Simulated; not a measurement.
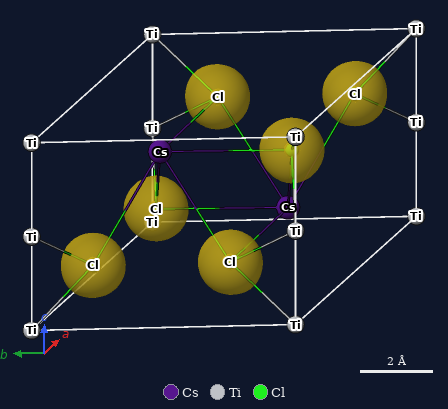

CsTiCl₃. Density of the Kohn–Sham states from −7.1 to −3.9 eV about the Fermi level (a separate group of bands), scaled to one electron a cell: yellow surface at 0.015 1/Å³, in the conventional cell seen at an oblique angle.

Space group P6_3/mmc; spin-polarised. It comes out metallic at this level (no Hubbard term), which in such compounds can be an artefact. Net moment 2.5 μB in the 10-atom cell of the calculation; not all magnetic orders were tried. The cell comes from a database of computed structures, not from a measurement.

Method: DFT PBE, scalar-relativistic, plane waves, PAW.

In a PAW calculation such maps are meaningful between the atoms, not at the nuclei.

Question: What is the character of these states?

Answer: Löwdin projections on the PAW files' atomic orbitals give Cl 3p (90 %). In space (atomic cells sized by Bader volumes) the density divides as Cl about 90 %, Ti little and Cs little. The group holds 36 electrons when full, in the cell of the calculation (10 atoms). Up and down spins contribute about equally.

Of two timed runs behind this (inputs of 10 atoms), the shorter needed 90 s of wall time and the longer 2.1 min, on 2 threads of Arm Neoverse V2. Launch command: `dft run input.yaml --threads 2 --pin off --max-ram 4096MiB --backend cpu --events-out ev --progress --plain --runs-dir out`. The hosts were shared, so the times are rough. The program was a development build.
